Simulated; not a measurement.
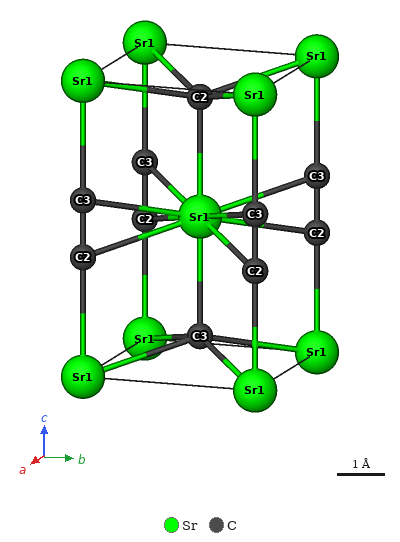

Figure 1. The structure (ball-and-stick view of the cell 2 times as large as that of the calculation, set on its symmetry axes, seen slightly off an axis; atoms are numbered from 1 in the order of the input).

**Band-structure calculation of SrC$_{2}$ (part 1 of 2)**

SrC$_{2}$ (3 atoms in the cell), computed with DFT, HSE06, plane waves, PAW, no spin polarisation (unnamed code).

The structure derives from a Materials Project entry. The geometry comes from this level: r2SCAN (a point of a series of strains). It belongs to a series of runs on one base structure; here: hydrostatic strain -4.9%. Figures and captions count atoms from 1; the log counts them from 0 in places.

## What the program printed
```
Warning: output.stress: scf.convergence.dr2_threshold = 1e-7 eV (the SCF's general default) is looser than the 3e-10 eV advised for a printed stress (1e-10 eV for each atom of the cell: 3). What an SCF threshold leaves in a stress goes as its square root, and in the free energy as the threshold itself, and one threshold admits the most on a small cell: of the crystals measured, under no hybrid functional and no lock of the moments, on runs that ended without the residual-converged pass, on stresses that held no estimate of that error, the worst erred by over 100 MPa in a component at 1e-7 eV an atom and by under 5 at 1e-10. Set scf.convergence.dr2_threshold to 3e-10 eV or tighter. The threshold is an SCF's pass mark: one that does not reach it within its budget of iterations ends unconverged, or closes short of it on a stop that the run arms, and scf.convergence.dr2_threshold's page says what that costs each kind of run
Warning: output.stress: scf.exx.energy_threshold = 1e-6 eV is looser than the 3e-8 eV advised for a stress under a hybrid functional (1e-8 eV for each atom of the cell: 3). Every SCF of the exchange loop can meet its threshold on dr2 while the loop round them stops early: no threshold on dr2 bounds what that leaves in the stress. Set scf.exx.energy_threshold to 3e-8 eV or tighter. The threshold is the loop's pass mark: a loop that does not reach it within its budget of cycles ends unconverged, and scf.exx.energy_threshold's page has the law
scf.n_extra_bands = 4 over 9 filled bands (N_el = 18.0): the run solves 13 bands
Engine: dft, aarch64-unknown-linux-gnu
Pseudopotentials: kind: paw
Pseudopotential: Sr, paw, valence charge 10, recommended cutoff 420 eV (normal), Sr.paw
Pseudopotential: C, paw, valence charge 4, recommended cutoff 420 eV (normal), C.paw
Functional definition: HSE06
  parameter a = 0.25
  parameter omega = 0.11/bohr
  exchange = pbe_x - a*pbe_x_sr(omega) + a*exact_x_sr(omega)
  correlation = pbe_c
davidson cushion auto → on  (no smearing: the cushion is to keep the highest requested band from converging to the state above it; pin scf.eigensolver.cushion to override)
Crystal: 3 atoms, lattice volume = 49.160 Å³
Basis set: ecut = 420 eV, 967 PW (Γ), exchange–correlation on 60×60×60 points (8 copies of the dense FFT grid, shifted against one another)
Bands: 13, of which v1, the nominal top of the filled ones, is band 9 counted from 1 (8 counted from 0)
Symmetry: 16 space group operations
Space group: I4/mmm (ITA 139), of the structure as read, at distance tolerance 3.7e-5 Å
k-points: 30 of 216
Non-local potential: Sr, projectors of the file, l = 0: 3, l = 1: 2, l = 2: 2
Non-local potential: C, projectors of the file, l = 0: 2, l = 1: 2, l = 2: 1
PAW form: soft (Blöchl's): semilocal exchange-correlation on the pseudo side does not see the compensation charge
PAW frozen core: Sr, regenerated for the run's functional, and the local potential with it (the file was generated under x = pbe(κ = 0.804, μ = 0.2195149727645171), c = pbe(β = 0.06672455060314922))
PAW frozen core: C, regenerated for the run's functional, and the local potential with it (the file was generated under x = pbe(κ = 0.804, μ = 0.2195149727645171), c = pbe(β = 0.06672455060314922))
PAW one-centre angular grid: Sr, 110 points (default); XC on 64 Gauss nodes
PAW one-centre angular grid: C, 110 points (default); XC on 64 Gauss nodes
Initial density: superposition of atomic densities (neutral atoms: chi_scale 0, normalization atom), corrected by the library's trained network
Initial wavefunctions: pseudopotential atomic-orbital guess
Functional: x = pbe(κ = 0.804, μ = 0.2195149727645171), c = pbe(β = 0.06672455060314922), warm-up for x = pbe(κ = 0.804, μ = 0.2195149727645171) + 0.25 (exact − pbe) at short range (hse, ω = 0.20786987370883472 Å⁻¹), c = pbe(β = 0.06672455060314922); HSE06 as pw.x's `hse` composes it (authors' and Libxc's form: `xc: wpbeh`)
SCF iter   1: F=—  HF=-4045.768793 eV  |F-HF|=—  |Δ(HF+E_count)|=         —  Δρ=2.27e-3  dr2=2.63e-3  ethr=1.77e-3  ⟨swp⟩=9.3  Hψ=2072  notcnv=0
preconditioner: auto → none  [insulator: Δε(μ)=1.158 eV  Ē_g=14.042 eV  n_scr=14 (ndim 8)  ℏωp=21.2 eV  f_vac=0.000]
iter 2 solved again at ethr=1.39e-6 eV; its pass at ethr=1.46e-5 eV (dr2=2.49e-4 eV) is discarded
SCF iter   2: F=—  HF=-4045.771352 eV  |F-HF|=—  |Δ(HF+E_count)|=   2.56e-3  Δρ=9.80e-4  dr2=2.46e-4  ethr=1.39e-6  ⟨swp⟩=2.2  Hψ=2211  notcnv=0  defer=2
SCF iter   3: F=-4045.772336 eV  HF=-4045.772084 eV  |F-HF|=2.52e-4  |Δ(HF+E_count)|=   7.33e-4  Δρ=4.58e-4  dr2=5.11e-5  ethr=1.37e-6  ⟨swp⟩=3.1  Hψ=1071  notcnv=0
SCF 1 stopped early in 3 iterations: F = -4045.772336 eV  dr2 = 5.11e-5
  greatest PAW one-centre occupation: 0.987 electrons in one spin orbital (limit 2), on the Sr atom at site 0 (counted from 0), in its partial waves of l = 0
Initial density: handed on by an earlier stage of this run
Initial wavefunctions: those handed on with the density
Functional: x = pbe(κ = 0.804, μ = 0.2195149727645171) + 0.25 (exact − pbe) at short range (hse, ω = 0.20786987370883472 Å⁻¹), c = pbe(β = 0.06672455060314922); HSE06 as pw.x's `hse` composes it (authors' and Libxc's form: `xc: wpbeh`)
Exchange kernel: α = 0.2500, screened, ω = 0.2079 Å⁻¹, Wigner–Seitz truncation, v(0) = 1046.7072 eV·Å³, q-mesh 6×6×6, nearest image of the exchange supercell L = 23.39 Å, pair-density grid 18×18×18, without the augmentation charges, whose exchange is taken in its separable form by FFT convolution over the k-point mesh (sized by the pseudopotential files, 24×24×24 at the most), smooth part of the exact exchange by density-matrix convolution
Frozen-core exchange: fock
SCF iter   1: F=—  HF=-4048.452754 eV  |F-HF|=—  |Δ(HF+E_count)|=         —  Δρ=4.98e-3  dr2=5.98e-3  ethr=2.84e-6  ⟨swp⟩=7.1  Hψ=2108  notcnv=0
preconditioner: auto → none  [insulator: Δε(μ)=2.344 eV  Ē_g=16.000 eV  n_scr=14 (ndim 8)  ℏωp=21.2 eV  f_vac=0.000]
SCF iter   2: F=—  HF=-4048.451044 eV  |F-HF|=—  |Δ(HF+E_count)|=   1.71e-3  Δρ=2.15e-3  dr2=1.26e-3  ethr=2.84e-6  ⟨swp⟩=3.1  Hψ=1270  notcnv=0
SCF iter   3: F=—  HF=-4048.454710 eV  |F-HF|=—  |Δ(HF+E_count)|=   3.67e-3  Δρ=5.70e-4  dr2=7.91e-5  ethr=2.84e-6  ⟨swp⟩=4.0  Hψ=1304  notcnv=0
SCF iter   4: F=—  HF=-4048.454698 eV  |F-HF|=—  |Δ(HF+E_count)|=   1.20e-5  Δρ=7.62e-5  dr2=5.77e-6  ethr=3.99e-7  ⟨swp⟩=2.2  Hψ=907  notcnv=0  defer=1
SCF iter   5: F=—  HF=-4048.454751 eV  |F-HF|=—  |Δ(HF+E_count)|=   5.36e-5  Δρ=7.87e-5  dr2=2.15e-6  ethr=7.32e-9  ⟨swp⟩=4.7  Hψ=1495  notcnv=0
SCF iter   6: F=-4048.454751 eV  HF=-4048.454751 eV  |F-HF|=1.32e-7  |Δ(HF+E_count)|=   5.79e-7  Δρ=1.47e-5  dr2=2.09e-7  ethr=7.32e-9  ⟨swp⟩=3.2  Hψ=1130  notcnv=0
SCF 2 stopped early in 6 iterations: F = -4048.454751 eV  dr2 = 2.09e-7
  Residual-converged pass: ⟨swp⟩=3.9  Hψ=1093  notcnv=0  max |occ|·‖R‖ = 6.6e-6 eV (tolerance 6.7e-6 eV)  dr2=2.09e-7  dr2_onsite=2.45e-9  max |Δocc| = 0.0e0
  greatest PAW one-centre occupation: 0.988 electrons in one spin orbital (limit 2), on the Sr atom at site 0 (counted from 0), in its partial waves of l = 0
hybrid outer 1: dexx = +4.572e-3 eV, tail = 7.80e-6 eV
Exchange kernel: α = 0.2500, screened, ω = 0.2079 Å⁻¹, Wigner–Seitz truncation, v(0) = 1046.7072 eV·Å³, q-mesh 6×6×6, nearest image of the exchange supercell L = 23.39 Å, pair-density grid 18×18×18, without the augmentation charges, whose exchange is taken in its separable form by FFT convolution over the k-point mesh (sized by the pseudopotential files, 24×24×24 at the most), smooth part of the exact exchange by density-matrix convolution
Frozen-core exchange: fock
SCF iter   1: F=—  HF=-4048.454836 eV  |F-HF|=—  |Δ(HF+E_count)|=         —  Δρ=4.44e-5  dr2=5.64e-7  ethr=2.17e-7  ⟨swp⟩=3.2  Hψ=1083  notcnv=0
preconditioner: auto → none  [insulator: Δε(μ)=2.397 eV  Ē_g=16.020 eV  n_scr=14 (ndim 8)  ℏωp=21.2 eV  f_vac=0.000]
SCF iter   2: F=—  HF=-4048.454836 eV  |F-HF|=—  |Δ(HF+E_count)|=   1.28e-7  Δρ=1.54e-5  dr2=4.08e-8  ethr=2.75e-9  ⟨swp⟩=3.2  Hψ=1192  notcnv=0
SCF iter   3: F=—  HF=-4048.454836 eV  |F-HF|=—  |Δ(HF+E_count)|=   5.75e-8  Δρ=4.39e-6  dr2=6.88e-9  ethr=1.91e-10  ⟨swp⟩=4.3  Hψ=1357  notcnv=0  defer=7
SCF iter   4: F=-4048.454836 eV  HF=-4048.454836 eV  |F-HF|=4.46e-11  |Δ(HF+E_count)|=   2.33e-9  Δρ=5.34e-7  dr2=1.72e-10  ethr=3.38e-11  ⟨swp⟩=3.0  Hψ=1047  notcnv=0
SCF 3 converged in 4 iterations: F = -4048.454836 eV  dr2 = 1.72e-10
  Residual-converged pass: ⟨swp⟩=3.9  Hψ=1072  notcnv=0  max |occ|·‖R‖ = 5.4e-7 eV (tolerance 5.4e-7 eV)  dr2=1.63e-10  dr2_onsite=6.94e-12  max |Δocc| = 0.0e0
```

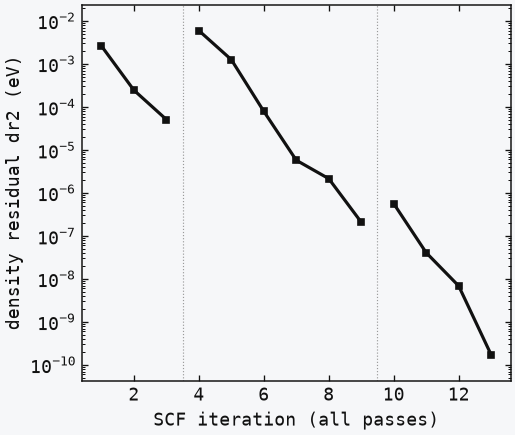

Figure 2. Convergence of the self-consistent field: density residual dr2 against the SCF iteration. The run starts with a semilocal functional; after that each stretch between dotted lines is one SCF of the hybrid functional between two exact rebuilds of the exchange operator by the outer loop. Early passes are stopped at a loose threshold. The passes take 3, 6 and 4 iterations.

```
hybrid outer 2: dexx = +1.312e-7 eV, tail = 3.52e-9 eV, Δε = 8.64e-4 eV (about 1.86e-5 eV left of the loop's levels), ΔF = 4.65e-4 eV/Å (tail 1.37e-4)
the search or the solves at the SCF's close seem to have found levels that the self-consistency loop had missed (the run counts 1). By its estimate they hold under 1e-12 electrons; where the run keeps them, the occupations were computed again with them
NSCF: frozen V_eff on 10 k-points
hybrid SCF converged: 2 outer / 10 inner (+3 warm-up), last move |dexx| = 1.31e-7 eV, tail = 3.52e-9 eV
Stability not checked: this state was not tested for a lower state beside it, because the functional holds exact exchange (a hybrid, or Hartree-Fock), whose exchange loop this test does not read (fock_operator; see scf.lower_state_search)
Free energy (F): -4048.454836 eV
Frozen-core exchange: fock
Harris-Foulkes:  -4048.454836 eV  (|F-HF|=4.46e-11)
Internal energy: -4048.454836 eV  (E = F + TS)
E sigma→0 (E₀):  -4048.454836 eV
Fermi energy:    5.239224 eV
--- Per-component energies (eV) ---
  E_band       = -110.296009
  E_kinetic    = 424.279710
  E_local      = -834.668022  (includes V_loc(G=0)·N_el)
  E_nonlocal   = 258.242634
  E_hartree    = 202.251467
  E_xc         = -216.820098
  E_vxc        = -225.210561  (∫ρ·V_xc dr)
  E_exx        = -41.089143  (= α·E_x^exact, valence–valence)
  E_paw        = -2907.526629  (= ΣΔE_a)
  E_vpaw       = -55.264518  (= ΣTr[D̂ρ^β])
  E_aug_tail   = 0.000012  (compensation charges beyond the density's cutoff)
  E_ewald      = -932.718316
  E_core_change = -0.406452  (= ΣΔE_core)
  E_smearing   = -0.000000  (= −TS)
  E_closure    = -0.000000  (closes the sum)
  Σ components = -4048.454836   (vs F -4048.454836, Δ=4.55e-13)
--- Forces (eV/Å), atoms counted from 1 ---
  atom   1  Sr    -0.00000000     0.00000000     0.00000000
  atom   2  C      0.00000000    -0.00000000     0.22836116
  atom   3  C     -0.00000000    -0.00000000    -0.22836116
  max |Σ_I F_I| component: 1.39e-16 eV/Å
--- Stress (GPa, compression-positive) ---
        9.339340      -0.000000       0.000000
       -0.000000       9.339340       0.000000
        0.000000       0.000000      14.122496
  P = ⅓ Tr σ = 10.9337 GPa (109.337 kbar)
--- Band table (eV; the first three rows and the last of 30) ---
  k-point 0: bands = ["-29.3225", "-10.0684", "-10.0684", "-9.9847", "-8.7159", "2.5227", "2.7847", "4.6160", "4.6160", "9.9757", "9.9757", "11.3925", "12.6662"]
  k-point 1: bands = ["-29.3074", "-10.4946", "-10.1372", "-10.0190", "-8.1754", "2.5054", "2.5470", "3.9758", "4.4536", "9.1783", "11.2162", "12.5846", "13.4832"]
  k-point 2: bands = ["-29.2780", "-10.6640", "-10.2746", "-10.0918", "-8.1249", "2.2971", "2.7586", "3.9997", "4.3126", "8.0688", "13.4947", "14.5132", "15.2337"]
  k-point 29: bands = ["-29.2907", "-10.4581", "-10.1683", "-10.1683", "-8.5170", "1.2294", "4.1557", "4.1557", "5.1321", "9.8291", "13.7427", "14.3115", "14.3115"]
```

## File bands.tsv
```
# k_distance	band_0	band_1	band_2	band_3	band_4	band_5	band_6	band_7	band_8	band_9	band_10	band_11	band_12
# fermi_ev = 5.239224
# lock_threshold_ev = 1e-6
# [0, 0, 0] at k_distance = 0.000000
# [0, 0, 0.5] at k_distance = 1.139678
# [0.25, 0.25, 0.25] at k_distance = 1.625268
# [0, 0.5, 0] at k_distance = 2.431142
# [0.5, 0.5, -0.5] at k_distance = 3.372009
# [0.3407701803, 0.6592298197, -0.3407701803] at k_distance = 3.885286
# [-0.3407701803, 0.3407701803, 0.3407701803] at k_distance = 5.019147
# [-0.1815403606, 0.1815403606, 0.5] at k_distance = 5.532423
# [0.5, 0.5, -0.1815403606] at k_distance = 6.666284
# [0.348958, 0.348958, -0.348958] at k_distance = 7.449213
# levels_relative_to = fermi_ev
# free_energy_ev = -4048.454836
# largest_residual_norms_ev = 4.169e-4 2.820e-4 2.915e-4 3.831e-4 2.247e-4 9.565e-4 1.257e-3 1.339e-3 1.159e-3 1.356e-3 1.538e-3 1.195e-3 2.505e-3
0.000000	-34.561677	-15.307654	-15.307654	-15.223955	-13.955122	-2.716545	-2.454562	-0.623273	-0.623273	4.736447	4.736447	6.153275	7.426940
1.139678	-34.502756	-15.748562	-15.582297	-15.369378	-13.747533	-2.986160	-1.830918	-1.097212	-0.931508	2.397681	8.009367	9.831415	11.372684
1.625268	-34.502683	-15.665792	-15.665792	-15.449782	-13.608448	-3.754566	-1.537385	-1.537385	-0.113339	4.670698	4.670698	10.275212	11.080671
```

Time and hardware: the HSE06 single point behind this (3 atoms in its input) took 57 s of wall time on 4 threads of Arm Neoverse N1, with a peak memory of 1.2 GiB. Launch command: `dft run input.yaml --threads 4 --pin off --max-ram 3686MiB --backend cpu --events-out ev --progress --plain --runs-dir out`. The host was shared, and the unnamed code was a development build.
